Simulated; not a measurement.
Consider Ti4SiGe8H (slab).

The calculation's input:

```
crystal:
  lattice:
    - [4.9923952383, 0.0, 0.0]
    - [-2.4961976191, 4.2629633776, 0.0]
    - [0.0, 0.0, 26.979397482]
  atoms:
    - { symbol: Ti, position: [0.0, 0.5, 0.3150552197] }
    - { symbol: Ge, position: [0.6683267702, 0.8366535405, 0.3150552197] }
    - { symbol: Ge, position: [0.3316732298, 0.1633464595, 0.3150552197] }
    - { symbol: Ti, position: [0.5, 0.0, 0.395973724] }
    - { symbol: Ge, position: [0.8316732298, 0.6633464595, 0.395973724] }
    - { symbol: Ge, position: [0.1683267702, 0.3366535405, 0.395973724] }
    - { symbol: Ti, position: [0.5, 0.5, 0.4766825574] }
    - { symbol: Ge, position: [0.1746392303, 0.8314632439, 0.4792680021] }
    - { symbol: Ge, position: [0.8253607697, 0.1685367561, 0.4792680021] }
    - { symbol: Ti, position: [0.0, 0.0, 0.5564638913] }
    - { symbol: Ge, position: [0.348950908, 0.6665452945, 0.5628630365] }
    - { symbol: Ge, position: [0.651049092, 0.3334547055, 0.5628630365] }
    - { symbol: Si, position: [0.0, 0.3333333333, 0.63625237] }
    - { symbol: H, position: [0.0664702615, 0.2843071242, 0.6892557775] }
basis:
  ecutwfc: 420
kpoints:
  mp_grid: { grid: [7, 7, 1] }
hamiltonian:
  xc: pbesol
scf:
  occupations: { method: gaussian, width: 0.1 }
output:
  forces: true
  eigenvalues: true
  write_density: true
  write_potential: true
  elf: true
  volumetric_format: npy
relax:
  adjacent_minimum: "off"
  f_tol: 0.03
  max_steps: 70
  constraints: [{ sites: [0, 1, 2, 3, 4, 5] }]
efield:
  axis: 3
  dipole_correction: true
  ramp_width: 0.04
```

Launched as:

```sh
dft run input.yaml --threads 4 --pin off --max-ram 10240MiB --backend cpu --events-out ev --progress --plain --runs-dir out
```

The fields are those of the run's last geometry, not of the input's.

Relaxed with some atoms or directions held in place (force components of up to 0.5 eV/Å remain); computed without spin polarisation.

The calculation used DFT PBEsol, scalar-relativistic, plane waves, PAW.

> What will maps of the valence pseudo-density and electron localisation function show?

Si–H (1.51 Å): the density is about 0.71 e/Å³ at the midpoint; the ELF climbs to about 1 towards the hydrogen, as it does in any bond to H: a covalent bond by its length.

> Does the calculation make it a metal, or give it a gap?

It is metallic or semimetallic at this level of theory: no gap opens.

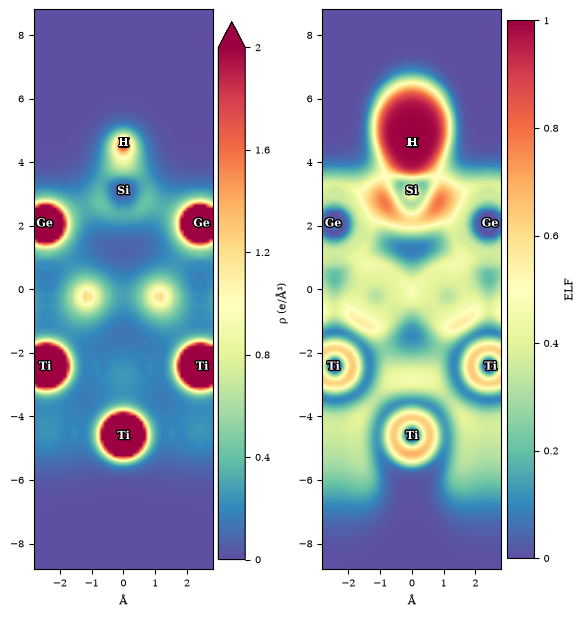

Computed valence pseudo-density and electron localisation function on the (11̄0) plane of the calculation cell, a cut from vacuum to vacuum, in this order. Atoms just off the plane (Ge, 0.7 Å away) can leave unmarked features too.

The PBEsol relaxation behind this (14 atoms in its input) took 18 min (wall time) on 4 threads of Intel Xeon Platinum 8259CL (Skylake/Cascade Lake), with a peak memory of 2.4 GiB. The host was shared, and the program was a development build.
